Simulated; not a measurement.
# Calculations on TlSbTe2

Part 1: Relaxation

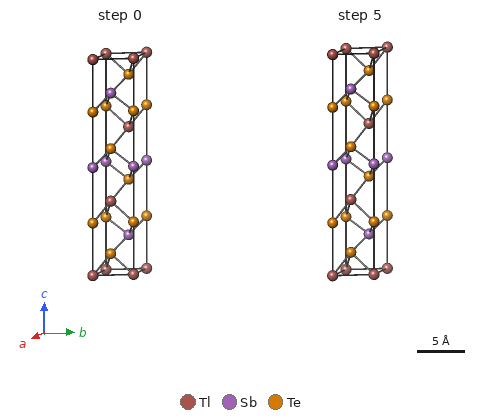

The structure of solid TlSbTe$_{2}$ (set up in R-3m) before (left) and after (right) a relaxation, at one scale.

A ball-and-stick model of the conventional cell (3 times the calculation's cell), seen slightly off an axis. Lengths and directions refer to the drawn axes.

Theory: DFT PBE, scalar-relativistic, plane waves, PAW.

Input
```yaml
crystal:
  lattice:
    - [2.2124994778, 1.2773871691, 7.76767]
    - [-2.2124994778, 1.2773871691, 7.76767]
    - [0.0, -2.5547743382, 7.76767]
  atoms:
    - { symbol: Tl, position: [0.0, 0.0, 0.0] }
    - { symbol: Sb, position: [0.5, 0.5, 0.5] }
    - { symbol: Te, position: [0.243, 0.243, 0.243] }
    - { symbol: Te, position: [0.757, 0.757, 0.757] }
basis:
  ecutwfc: 420
kpoints:
  mp_grid: { grid: [12, 12, 12] }
hamiltonian:
  xc: pbe
scf:
  occupations: { method: gaussian, width: 0.1 }
output:
  forces: true
  stress: true
  eigenvalues: true
relax:
  adjacent_minimum: "off"
  f_tol: 0.005
  max_steps: 80
  cell: { stress_tol: 0.05 }
```

> What changed between the two?

The energy falls by 58.7 meV per cell of the calculation in 4 accepted moves (5 points after the start). The largest force component goes from 0.3 to 0.001 eV/Å. Pressure: 1.41 GPa at the start and 0.00 GPa at the end. The SCF was repeated once at an unchanged geometry on a basis and grid sized afresh for the cell, which shifted the energy by 1.3 meV per cell of the calculation at most. The largest moves relative to the cell, 0.10 Å, are those of Te3 and Te4. Te3 goes along −c. Sb and Tl stay in place. The volume changes by +5.8 %, with a = b 4.425 → 4.498 Å (+1.7 %), c 23.303 → 23.851 Å (+2.4 %). Near-neighbour distances that change, for instance: Tl1–Te3 3.310 → 3.440 Å. Bond angles that change, for instance: Tl1–Te4–Sb2 175.4° → 172.5°, Te3–Tl1–Te4 96.1° → 98.3°, Tl1–Te4–Tl1 83.9° → 81.7°. The space group stays R-3m (No. 166). The run took of the order of 4 core-minutes on a shared host.

Part 2: Relaxation

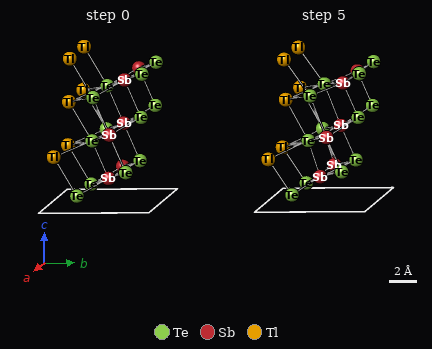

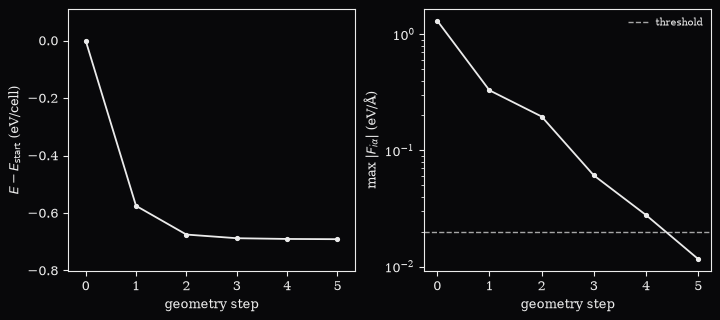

First and last geometry of a relaxation of a slab of composition TlSbTe$_{2}$ (cut from the R-3m phase), with the history of the run. Style: ball-and-stick. Shown: the 2 × 1 repeat of the cell, outlined in the plane, without the vacuum, slightly off an axis.

Case: (1 0 1) slab, atoms relaxed. The slab is the (1 0 1) face of TlSbTe2.

Theory: DFT PBE, scalar-relativistic, plane waves, PAW.

Input
```yaml
crystal:
  lattice:
    - [4.498424662, 0.0, 0.0]
    - [-2.249212331, 8.055838754, 0.0]
    - [0.0, 0.0, 25.6163374389]
  atoms:
    - { symbol: Te, position: [0.6511345028, 0.3022690056, 0.2927819021] }
    - { symbol: Sb, position: [0.2694885439, 0.5389770877, 0.3319886277] }
    - { symbol: Te, position: [0.8878425849, 0.7756851698, 0.3711953533] }
    - { symbol: Tl, position: [0.5389770877, 0.0779541754, 0.4070345217] }
    - { symbol: Te, position: [0.1901115905, 0.380223181, 0.4428736902] }
    - { symbol: Sb, position: [0.8084656316, 0.6169312631, 0.4820804158] }
    - { symbol: Te, position: [0.4268196726, 0.8536393452, 0.5212871414] }
    - { symbol: Tl, position: [0.0779541754, 0.1559083508, 0.5571263098] }
    - { symbol: Te, position: [0.7290886782, 0.4581773565, 0.5929654783] }
    - { symbol: Sb, position: [0.3474427193, 0.6948854386, 0.6321722039] }
    - { symbol: Te, position: [0.9657967603, 0.9315935206, 0.6713789294] }
    - { symbol: Tl, position: [0.6169312631, 0.2338625263, 0.7072180979] }
basis:
  ecutwfc: 420
kpoints:
  mp_grid: { grid: [8, 5, 1] }
hamiltonian:
  xc: pbe
scf:
  occupations: { method: gaussian, width: 0.05 }
output:
  forces: true
  eigenvalues: true
relax:
  adjacent_minimum: "off"
  f_tol: 0.02
  max_steps: 60
efield:
  axis: 3
  dipole_correction: true
```

Q: Read the history and describe the run.

A: It converged. The largest move relative to the layer's centre is that of Sb2, 0.36 Å at 72° to the normal (+c side). By element the largest moves are Sb 0.36 Å, Tl 0.21 Å, Te 0.16 Å. The cell doesn't change. Some distances before and after: Sb6–Te9 3.115 → 3.403 Å, Te3–Sb6 3.115 → 2.866 Å, Sb2–Te5 3.115 → 2.905 Å, Te11–Tl12 3.440 → 3.232 Å. Among the angles between lasting bonds that change: Te9–Sb10–Te11 180.0° → 167.9°, Sb10–Te9–Tl12 92.7° → 103.0°, Te1–Sb2–Te3 180.0° → 170.9°. The energy falls by 0.691 eV per cell of the calculation in 5 geometry steps. Largest force component: 1.3 eV/Å at the start, 0.012 eV/Å at the end. The run took about 24 core-minutes on a shared host.

Part 3: A change

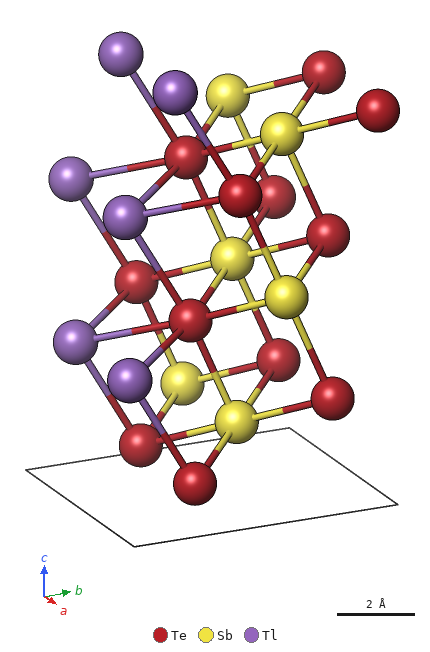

This is a (1 0 1) slab of TlSbTe2 as cut from the relaxed bulk. Style: ball-and-stick. Shown: the 2 × 1 repeat of the cell, outlined in the plane, without the vacuum, slightly off an axis.

These are results of an electronic-structure code, DFT PBE, scalar-relativistic, plane waves, PAW, not measurements. Settings: plane-wave cutoff 420 eV; occupations gaussian; no spin polarisation. The k-mesh is chosen for each cell (9×9×9, 8×5×1). Smearing widths differ between the runs.

Change: The atoms of the slab are relaxed at the bulk's in-plane cell.

Q: Predict the response.

A: The surface energy (mean of the two faces) falls from 0.36 to 0.21 J/m². The top spacing, between the Tl and Te planes, goes from 0.92 to 0.79 Å (−13.6 %), the bottom one (Te to Sb) from 1.00 to 1.02 Å (+2.0 %). The lattice vectors keep their values. The atom that moves furthest relative to the layer's centre is a Sb atom (0.36 Å at 72° to the normal (+c side)). By element the largest moves are Sb 0.36 Å, Tl 0.21 Å, Te 0.16 Å. Some distances before and after: Sb–Te 3.115 → 2.866 to 3.403 Å, Te–Tl 3.440 → 3.232 to 3.593 Å.

Drawn alike, the variant:

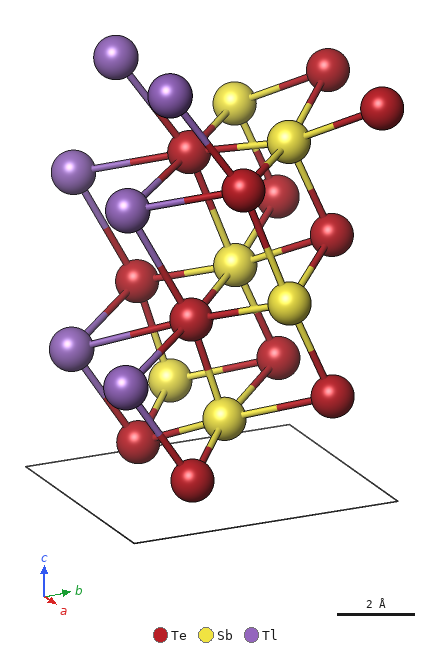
